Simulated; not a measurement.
Input

```
crystal:
  lattice:
    - [4.2398140089, 0.0, 0.0]
    - [-2.1199070044, 3.671786639, 0.0]
    - [0.0, 0.0, 5.4570102418]
  atoms:
    - { symbol: Sn, position: [0.3333333333, 0.6666666667, 0.25] }
    - { symbol: Sn, position: [0.6666666667, 0.3333333333, 0.75] }
    - { symbol: Au, position: [0.0, 0.0, 0.0] }
    - { symbol: Au, position: [0.0, 0.0, 0.5] }
basis:
  ecutwfc: 420
kpoints:
  mp_grid: { grid: [12, 12, 8] }
hamiltonian:
  xc: pbesol
scf:
  occupations: { method: gaussian, width: 0.1 }
output:
  forces: true
  stress: true
  eigenvalues: true
  write_density: true
  write_potential: true
  elf: true
  volumetric_format: npy
relax:
  adjacent_minimum: "off"
  f_tol: 0.01
  max_steps: 30
  cell: { stress_tol: 0.1, fix: [volume] }
```

Command:

```sh
dft run input.yaml --threads 1 --pin off --max-ram 2560MiB --backend cpu --events-out ev --progress --plain --runs-dir out
```

Below, planes, directions and counts refer to the conventional cell (a = 4.23 Å, b = 4.23 Å, c = 5.47 Å, α = 90.00°, β = 90.00°, γ = 120.00°).

The fields are those of the run's last geometry, not of the input's.

Space group P6₃/mmc; changed on purpose from its base cell (volume × 0.94, shape and atoms relaxed); computed pressure about 6 GPa in this cell.

Theory: DFT PBEsol, scalar-relativistic, plane waves, PAW.

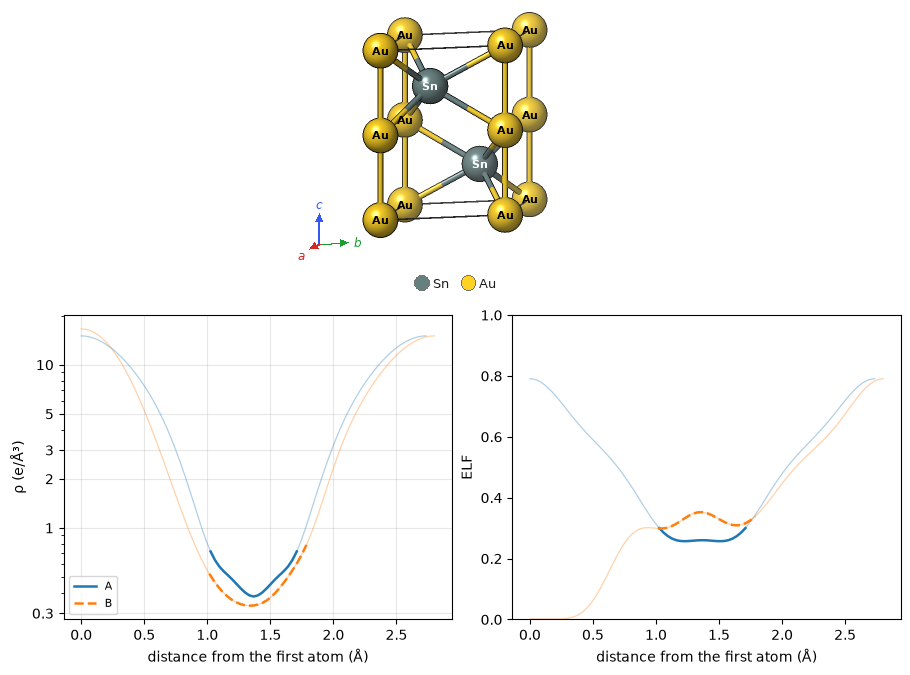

SnAu. Valence pseudo-density and ELF along straight lines between neighbouring atoms. Thin, pale parts lie inside the atomic spheres. The structure is drawn too.

Core electrons are frozen (PAW), and the valence fields are smoothed inside the atomic spheres.

> Which curve belongs to which contact (Au–Au and Sn–Au)? The first atom named is at distance zero.

Curve A: Au–Au (2.73 Å): the density is about 0.38 e/Å³ at the midpoint; the ELF is about 0.25 at the midpoint (no localised pair shows between them). Curve B: Sn–Au (2.80 Å): ρ is about 0.34 e/Å³ halfway; the ELF is about 0.35 at the midpoint.

A run of the PBEsol fixed-volume relaxation behind this (4 atoms in its input) took 23 s of wall time on one thread of Intel Xeon 6975P-C (Granite Rapids), with a peak memory of 0.56 GiB. The host was shared, so the time is rough. The program was a development build.
